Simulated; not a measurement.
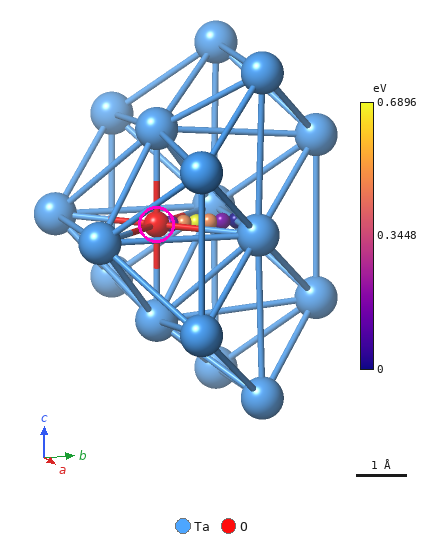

A nudged-elastic-band calculation for a defect cell of composition Ta$_{16}$O (17 atoms in the cell). Images are numbered from 0 (start) to 6 (end). The start is drawn whole; smaller spheres mark the moving atoms (O) in the later images, joined by lines and coloured by the energy of the image relative to the start. The picture is a ball-and-stick view of the atoms within 3.8 Å of the middle of the path, seen slightly off an axis. The moving atom is ringed, with any periodic copies. Bonds to atoms that aren't drawn are left out.

The calculation used an electronic-structure code, DFT PBE, scalar-relativistic, plane waves, PAW.

Input
```yaml
crystal:
  lattice:
    - [6.6381247818, 0.0, 0.0]
    - [0.0, 6.6381247818, 0.0]
    - [0.0, 0.0, 6.6381247818]
  atoms:
    - { symbol: Ta, position: [0.0017091554, 0.0017031749, -8.23e-07] }
    - { symbol: Ta, position: [0.4982956138, 0.0016996049, 4.1487e-06] }
    - { symbol: Ta, position: [0.0017081921, 0.4982851359, 5.5647e-06] }
    - { symbol: Ta, position: [-0.0086332206, -0.0086408988, 0.4999988686] }
    - { symbol: Ta, position: [0.250000907, 0.2499948546, 0.2948402898] }
    - { symbol: Ta, position: [0.4982899043, 0.4982823689, 8.23e-07] }
    - { symbol: Ta, position: [0.5086367424, -0.0086443453, 0.4999903815] }
    - { symbol: Ta, position: [0.7499991924, 0.24999701, 0.2504204307] }
    - { symbol: Ta, position: [-0.008644693, 0.5086404961, 0.4999966753] }
    - { symbol: Ta, position: [0.2499985871, 0.7499968249, 0.2504270289] }
    - { symbol: Ta, position: [0.2500008076, 0.25000299, 0.7051758357] }
    - { symbol: Ta, position: [0.5086382671, 0.5086398192, 0.5000052518] }
    - { symbol: Ta, position: [0.7500015574, 0.749993658, 0.2416033032] }
    - { symbol: Ta, position: [0.7499990004, 0.2500031638, 0.7495765962] }
    - { symbol: Ta, position: [0.2499985328, 0.7500066981, 0.7495716006] }
    - { symbol: Ta, position: [0.7500013733, 0.7500030771, 0.758376714] }
    - { symbol: O, position: [0.2500059425, 0.2500195461, 1.24187e-05] }
basis:
  ecutwfc: 420
  xc_grid: 2
kpoints:
  mp_grid: { grid: [4, 4, 4], shift: [0.5, 0.5, 0.5] }
hamiltonian:
  xc: pbe
scf:
  occupations: { method: gaussian, width: 0.1 }
output:
  forces: true
neb:
  images: 5
  f_tol: 0.05
  max_iterations: 70
  order_check: false
  final_atoms:
    - { symbol: Ta, position: [-0.0004234038, -9.996e-07, 3.1638e-06] }
    - { symbol: Ta, position: [0.5004204307, -8.076e-07, -2.99e-06] }
    - { symbol: Ta, position: [-0.0448241643, 0.5000008076, 2.99e-06] }
    - { symbol: Ta, position: [0.008376714, 1.3733e-06, 0.5000030771] }
    - { symbol: Ta, position: [0.2500055647, 0.2517081921, 0.2482851359] }
    - { symbol: Ta, position: [0.5448402898, 0.500000907, -5.1454e-06] }
    - { symbol: Ta, position: [0.4916033032, 1.5574e-06, 0.499993658] }
    - { symbol: Ta, position: [0.7499966753, 0.241355307, 0.2586404961] }
    - { symbol: Ta, position: [-0.0004283994, 0.4999985328, 0.5000066981] }
    - { symbol: Ta, position: [0.250000823, 0.7482899043, 0.2482823689] }
    - { symbol: Ta, position: [0.249999177, 0.2517091554, 0.7517031749] }
    - { symbol: Ta, position: [0.5004270289, 0.4999985871, 0.4999968249] }
    - { symbol: Ta, position: [0.7500052518, 0.7586382671, 0.2586398192] }
    - { symbol: Ta, position: [0.7499988686, 0.2413667794, 0.7413591012] }
    - { symbol: Ta, position: [0.2500041487, 0.7482956138, 0.7516996049] }
    - { symbol: Ta, position: [0.7499903815, 0.7586367424, 0.7413556547] }
    - { symbol: O, position: [0.2500124187, 0.5000059425, 1.95461e-05] }
```

Run as
```bash
dft run input.yaml --threads 4 --pin off --max-ram 10240MiB --backend cpu --events-out ev --progress --plain --runs-dir out
```

What moves, how far, and at what cost in energy?

Answer. The O atom travels furthest, 1.66 Å from end to end, along +b, on a straight line. At the highest image its nearest neighbour (Ta) is 2.02 Å away, against 1.96 Å at the start, and the surrounding atoms stand up to 0.10 Å off the mean of their end positions. The barrier is about 0.69 eV in both directions, with image 3 at the top; the ends have the same energy. The band converged in 5 iterations, with a climbing image at the top.

Limits of the set-up: the periodic images lie only 6.6 Å apart, so the values are limited by the cell's size.

Time and hardware: the PBE path search behind this (17 atoms in its input) needed 39 min of wall time on 4 threads of Intel Xeon at 2.5 GHz (Skylake/Cascade Lake), with a peak memory of 4.7 GiB. The host was shared, and the program was a development build.
